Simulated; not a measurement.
Take the following structure.

```
Si C
1.0
     3.07756    0.00000    0.00000
    -1.53878    2.66524    0.00000
     0.00000    0.00000   12.07677
Si C
4 4
Cartesian
  1.5388 0.8884 0.9476
  0.0000 1.7768 5.9860
  0.0000 0.0000 8.5057
  0.0000 0.0000 3.4673
  1.5388 0.8884 9.1296
  0.0000 1.7768 4.0912
  0.0000 0.0000 6.6171
  0.0000 0.0000 1.5787
```

> What does this file describe?

Chemical formula SiC. It is primitive hexagonal, space group P3m1 (No. 156). Counting shared atoms by their share gives 4 Si, 4 C, or 8 atoms. The numbers of neighbours within bonding distance are Si 3 to 4 (mean 3.8) and C 3 to 4 (mean 3.8). The contacts within bonding distance build SiC layers parallel to (001).

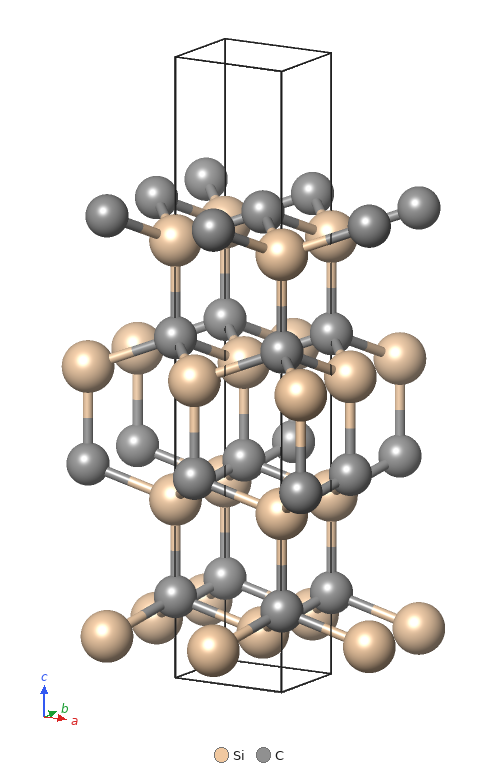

Drawn in the ball-and-stick manner and seen slightly off an axis. The box is the conventional unit cell; atoms on or close to its faces, edges and corners are drawn wherever they repeat. Bonded atoms from the next cells complete the picture. Colours: silicon light orange, carbon grey.

The initial geometry was a structure listed in the Materials Project. The crystal was then opened or pressed together across a cut. An electronic-structure calculation with the program was run on it.

At this level of theory the cell isn't at rest (forces up to 3.2 eV/Å), so its distances can differ from those at equilibrium, the more so the softer the solid.

The r2SCAN single point behind this (8 atoms in its input) took 4.6 s (wall time) on 2 threads of AMD EPYC 9R45 (Zen 5), with a peak memory of 0.58 GiB. Command: `dft run input.yaml --threads 2 --pin off --max-ram 5120MiB --backend cpu --events-out ev --progress --plain --runs-dir out`. The host was shared, and the program was a development build.
